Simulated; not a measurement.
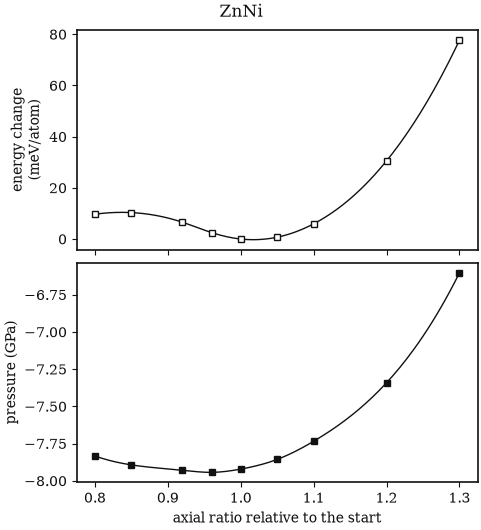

The plot gives the computed energy change and pressure against relative axial ratio for ZnNi, space group P4/mmm (No. 123).

Cell as given: a = 2.754 Å, b = 2.754 Å, c = 3.214 Å, α = 90.00°, β = 90.00°, γ = 90.00°; 2 atoms.

Method: deformation of a crystal at fixed volume, lengths along the axis scaled against those across it, fractional coordinates fixed, by plane-wave density functional theory with PAW datasets, free energies less that of the undisturbed cell, pressure positive in compression; scalar-relativistic. Level: r2SCAN, no spin polarisation.

- wave cutoff: 500 eV
- k mesh: 20×20×16
- occupations: Gaussian
- smearing width: 0.15 eV
- k shift: (0, 0, 0) (mesh steps)
- start: as given
- path: tetragonal
- axis direction: (0, 0, 1) (Cartesian unit vector)

The numbers behind the figure:

| axial ratio relative to the start | energy change (meV/atom) | pressure (GPa) |
| --- | --- | --- |
| 0.80 | 9.69 | −7.833 |
| 0.85 | 10.33 | −7.893 |
| 0.92 | 6.56 | −7.929 |
| 0.96 | 2.51 | −7.943 |
| 1.00 | 0.00 | −7.921 |
| 1.05 | 0.72 | −7.856 |
| 1.10 | 5.94 | −7.734 |
| 1.20 | 30.56 | −7.341 |
| 1.30 | 77.71 | −6.603 |

Caveats: no spin polarisation, a magnetic state may lie lower; reference crystal is not relaxed; the atomic fractions, and in a volume scan the shape, are frozen while scaling, which makes layered, chain and framework solids too stiff.

Run times: 9 of the runs behind this (r2SCAN single point; inputs of 2 atoms) needed 40 to 54 s of wall time each (median 51 s), on one thread of Arm Neoverse V1. Launch command: `dft run input.yaml --threads 1 --pin off --max-ram 2560MiB --backend cpu --events-out ev --progress --plain --runs-dir out`. The hosts were shared with other jobs. The program was a development build.
